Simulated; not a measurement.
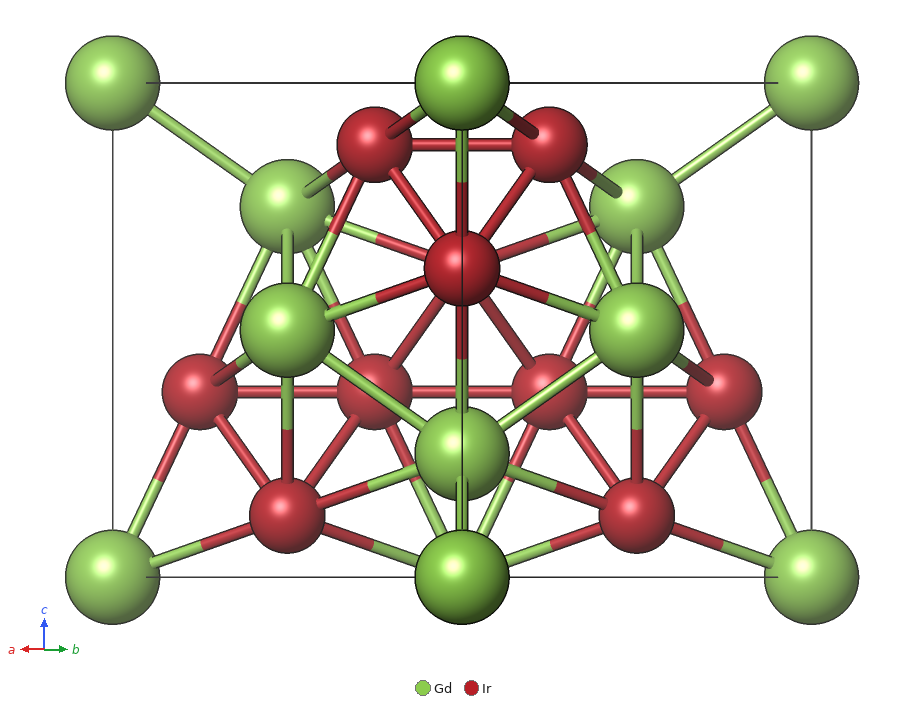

We look at a ball-and-stick model of the crystal along [110]. The edges of the conventional unit cell are marked.

Cell: a = 7.55 Å, b = 7.55 Å, c = 7.55 Å, α = 90.00°, β = 90.00°, γ = 90.00°.

Treated as bonds: Gd–Gd up to 3.58 Å, Gd–Ir up to 3.51 Å, Ir–Ir up to 2.99 Å (cut-off distances).

The composition is GdIr2.

What kind of lattice is this?

Answer. Face-centred cubic.

What does the coordination shell of Ir look like?

Answer. Six Gd and six Ir (about 3.1 Å to Gd, 2.7 Å to Ir).

Is the bonded network molecular, chain-like, layered or three-dimensional?

Answer. The bonds build a three-dimensional framework.

The structure was taken from a structure as deposited in the Crystallography Open Database. Earlier steps of the study may have refined or changed the cell and positions. It was run through an electronic-structure code as a DFT input.

At this level of theory the cell isn't at rest (compressed, at 5 GPa), so its distances can differ from those at equilibrium, the more so the softer the solid.

Cost: the run behind this (6 atoms in its input) took 51 s of wall time on 2 threads (processor not recorded). The program was a development build.
